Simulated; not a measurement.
System: S.

Input file:

```
crystal:
  lattice:
    - [5.521512953, 3.0952975917, 1.394946327]
    - [-5.521512953, 3.0952975917, 1.394946327]
    - [0.0, -6.1905951835, 1.3949463269]
  atoms:
    - { symbol: S, position: [0.2572227562, 0.1532480997, 0.9189489561] }
    - { symbol: S, position: [0.9183224634, 0.2500766926, 0.1485692092] }
    - { symbol: S, position: [0.140496328, 0.9121810747, 0.2514428555] }
    - { symbol: S, position: [0.7427772438, 0.8467519003, 0.0810510439] }
    - { symbol: S, position: [0.0816775366, 0.7499233074, 0.8514307908] }
    - { symbol: S, position: [0.859503672, 0.0878189253, 0.7485571445] }
kpoints:
  mp_grid: { grid: [6, 6, 6] }
  band_path:
    path:
      - [0.0, 0.0, 0.0]
      - [0.5, 0.0, 0.0]
      - [0.5, -0.5, 0.5]
      - [0.2005166863, -0.7994833137, 0.2005166863]
      - [0.5, -0.5, 0.0]
      - [0.255208, -0.182292, -0.208333]
    npoints: 1
hamiltonian:
  xc: pbe
scf:
  occupations: { method: fermi_dirac, width: 0.02 }
  n_extra_bands: 5
output:
  forces: true
  stress: true
  eigenvalues: true
  write_density: true
  write_potential: true
  elf: true
  volumetric_format: npy
```

Command:

```sh
dft run input.yaml --threads 4 --pin off --max-ram 4608MiB --backend cpu --events-out ev --progress --plain --runs-dir out
```

Below, planes, directions and counts refer to the conventional cell (a = 4.18 Å, b = 6.35 Å, c = 6.48 Å, α = 114.74°, β = 102.43°, γ = 102.70°).

Space group P-1; a cell that goes back to a database of computed crystals (as listed there, or changed since), not necessarily the ambient phase; started from the database structure prototype, which need not be the ambient phase; changed on purpose from its base cell (uniaxial x strain +3.0%).

These are results of DFT, PBE, plane waves, PAW, not measurements.

Q: What will maps of the valence pseudo-density and electron localisation function show?

A: S–S (2.07 Å): ρ at the midpoint is about 1 e/Å³; the ELF peaks at about 0.80 between the atoms: a covalent bond.

Q: Metal or insulator at this level of theory?

A: It is gapped, with a Kohn–Sham gap of 1.8 eV at the computed k-points, an upper bound to the gap of this method.

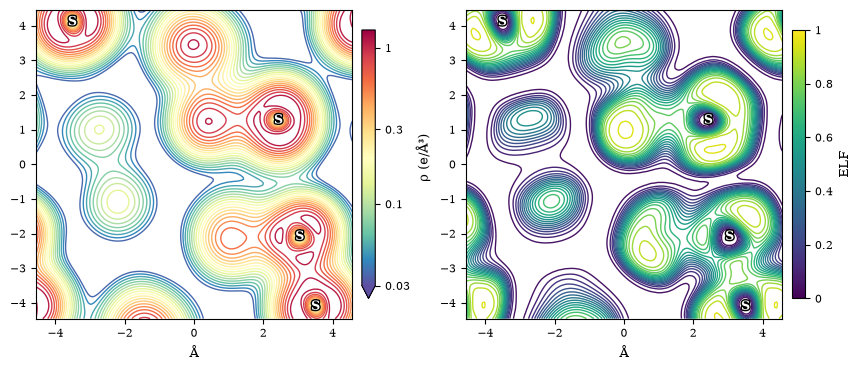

Computed valence pseudo-density and electron localisation function on the (111) plane of the conventional cell, in this order. Atoms just off the plane (S, 0.7 Å away) can leave unmarked features too.

Core electrons are frozen (PAW), and the valence fields are smoothed inside the atomic spheres.

The PBE single point behind this (6 atoms in its input) took 6.7 s of wall time on 4 threads of Arm Neoverse V1, with a peak memory of 0.61 GiB. The host was shared with other jobs. The program was a development build.
